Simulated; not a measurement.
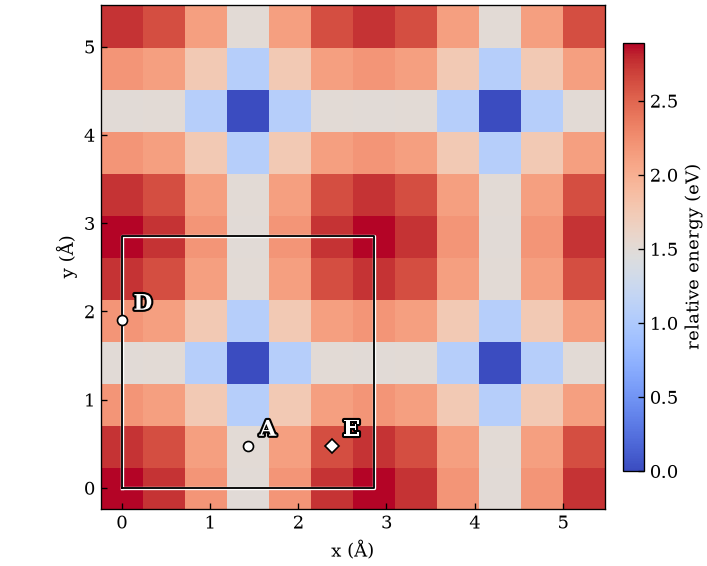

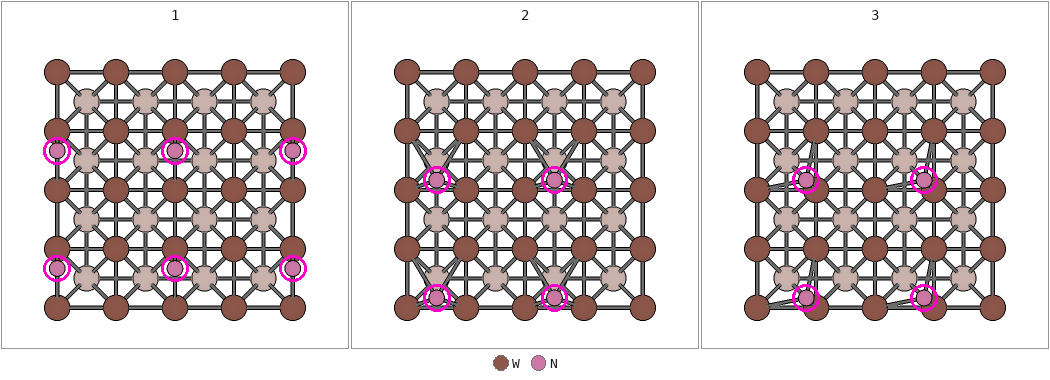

N on a W(100) slab cut from the Fm-3m phase, its upper half relaxed before the scan (12 atoms of substrate and one adsorbate in a 2 × 2 cell). 
- N is moved over the surface cell; relaxed at each place: the height of the adsorbate's atoms; substrate rigid; the origin of the map has the adsorbate above W9.
- Places are given modulo a cell vector. The map is drawn in real space over the plane of the surface.
- The grid has 6 × 6 points; 10 points were computed and 26 follow by symmetry.
- Places are given in fractions of the 1 × 1 surface cell.
- All energies are given in eV relative to the lowest grid point.
- The calculation used DFT PBE, scalar-relativistic, plane waves, PAW. Settings: cutoff 420 eV, k-mesh 5×5×1, gaussian smearing 0.1 eV, no spin polarisation.

Drawn: one coloured cell a grid point, the outline of one cell of the 2 × 2 shown, lettered points. The numbered pictures are the structures at these points, in random order. Rings mark the moved atoms.

**Which structure belongs to which point?**

A is structure 2: (3/6, 1/6) of the cell vectors [nearest 2 W at 1.92 Å], 1.51 eV; D is structure 1: (0/6, 4/6) of the cell vectors [nearest 1 W at 1.77 Å], 2.20 eV; E is structure 3: (5/6, 1/6) of the cell vectors [nearest 1 W at 1.76 Å], 2.62 eV.

PAW datasets: the set soft_1.

Run time: the run behind this (13 atoms in its input) took 9.7 min on 4 threads of Arm Neoverse V2. Command: `dft run input.yaml --threads 4 --pin off --max-ram 12288MiB --backend cpu --events-out ev --progress --plain --runs-dir out`. The host was shared, and the program was a development build.
